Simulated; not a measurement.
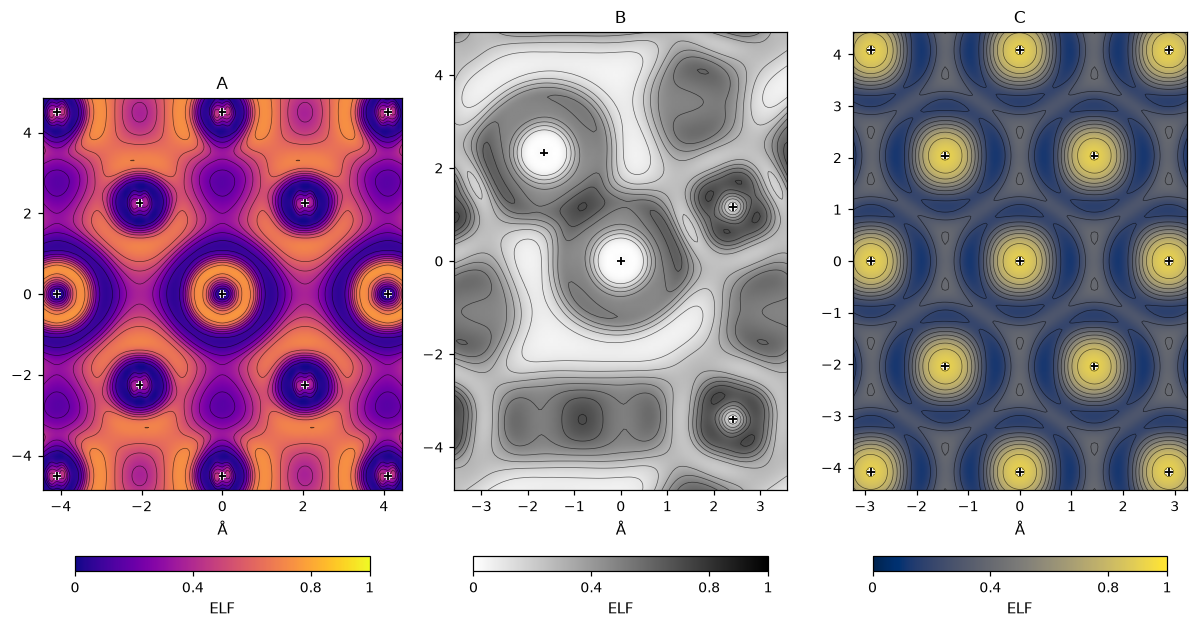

The electron localisation function of 3 systems, each on a plane through atoms (crosses mark nuclei in the plane).

Theory: DFT PBE, scalar-relativistic, plane waves, PAW.

System 1: Te₂Ru, the (101) plane of the conventional cell. Space group Pa-3; computed without spin polarisation.

```yaml
crystal:
  lattice:
    - [6.46451, 0.00000, 0.00000]
    - [0.00000, 6.46451, 0.00000]
    - [0.00000, 0.00000, 6.46451]
  atoms:
    - { symbol: Te, position: [0.37241, 0.37241, 0.37241] }
    - { symbol: Te, position: [0.12759, 0.62759, 0.87241] }
    - { symbol: Te, position: [0.87241, 0.12759, 0.62759] }
    - { symbol: Te, position: [0.62759, 0.87241, 0.12759] }
    - { symbol: Te, position: [0.62759, 0.62759, 0.62759] }
    - { symbol: Te, position: [0.87241, 0.37241, 0.12759] }
    - { symbol: Te, position: [0.12759, 0.87241, 0.37241] }
    - { symbol: Te, position: [0.37241, 0.12759, 0.87241] }
    - { symbol: Ru, position: [0.00000, 0.00000, 0.00000] }
    - { symbol: Ru, position: [0.50000, 0.00000, 0.50000] }
    - { symbol: Ru, position: [0.50000, 0.50000, 0.00000] }
    - { symbol: Ru, position: [0.00000, 0.50000, 0.50000] }
```

System 2: Mn, the (11̄0) plane of the conventional cell. Space group Im-3m; changed on purpose from its base cell (volume × 1.10); computed pressure about −19 GPa in this cell; spin-polarised.

System 3: ScAl₃, the (010) plane of the conventional cell. Space group I4/mmm; a structure from a database of computed crystals, not necessarily the ambient phase; changed on purpose from its base cell (volume × 1.06, shape and atoms relaxed); computed pressure about −4 GPa in this cell.

```xyz
8
Lattice="4.0986 0.0000 0.0000 0.0000 4.0986 0.0000 0.0000 0.0000 9.0065" Properties=species:S:1:pos:R:3 pbc="T T T"
Sc    0.0000    0.0000    0.0000
Sc    2.0493    2.0493    4.5032
Al    0.0000    2.0493    2.2516
Al    2.0493    0.0000    6.7548
Al    2.0493    0.0000    2.2516
Al    0.0000    2.0493    6.7548
Al    0.0000    0.0000    4.5032
Al    2.0493    2.0493    0.0000
```

Q: Match each panel to its system.

A: Panel A is system 3, ScAl₃: the plane holds Sc and Al. Sc–Al (3.04 Å): the ELF peaks at about 0.65 in the valence shell of Al, 1.1 Å from its nucleus, and is about 0.35 at the midpoint. Panel B is system 1, Te₂Ru: the plane holds Te and Ru. Te–Ru (2.68 Å): the ELF peaks at about 0.65 between the atoms. Panel C is system 2, Mn: the plane holds Mn. Mn–Mn (2.50 Å): the ELF is about 0.30 at the midpoint; no localised pair shows between them.

Wall time of the runs: PBE single point, 7.2 s on one thread of Arm Neoverse V2; PBE fixed-volume relaxation (4 atoms), 37 s on one thread of Arm Neoverse V1; PBE cell relaxation (12 atoms), 63 s on 2 threads of Arm Neoverse V1. Launch command of the longest: `dft run input.yaml --threads 2 --pin off --max-ram 5120MiB --backend cpu --events-out ev --progress --plain --runs-dir out`. The times give a sense of scale, and aren't a controlled comparison. The hosts were shared, so the times are rough. The program was a development build.
